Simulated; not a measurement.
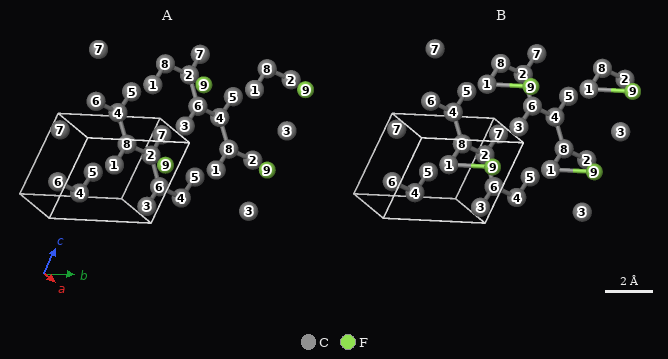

Two geometries of a defect cell of composition C$_{8}$F, drawn at one scale. One is the start of a relaxation, the other its converged end. A ball-and-stick model of the cell of the calculation, repeated 1 × 2 × 2 with one cell outlined, seen from a free direction.

These are results of DFT PBE+D3(BJ), scalar-relativistic, plane waves, PAW, not measurements. Settings: plane-wave cutoff 420 eV; k-point mesh 4 × 4 × 4; occupations gaussian; smearing width 0.01 eV; mesh shifted by (0.5, 0.5, 0.5); collinear spin; atoms relaxed in a fixed cell; force threshold 0.025 eV/Å; at most 45 steps.

**Which of the two is the end point?**

Structure A is the relaxed one. Case: F interstitial, charge +0, atoms relaxed at the host's cell. After 9 geometry steps the energy has fallen by 1.257 eV per cell of the calculation. Largest force component: 5.8 eV/Å at the start, 0.0078 eV/Å at the end. The atom that moves furthest is F9 (0.34 Å along [1 3 2]). Largest moves by element: F 0.34 Å, C 0.14 Å. The cell stays as it was. Near-neighbour distances that change, for instance: C7–F9 1.911 → 1.439 Å, C5–F9 1.969 → 2.318 Å, C1–F9 1.903 → 2.237 Å, C1–C7 1.423 → 1.462 Å. Bond angles that change, for instance: C1–C5–C3 120.0° → 117.8°. The program noted that the starting moments weren't kept. Cost: 64 s on 4 threads of Arm Neoverse V2, with other jobs on the host, peak memory 0.4 GiB.

Limits of the set-up: the periodic images lie only 4.4 Å apart, so the values are limited by the cell's size.
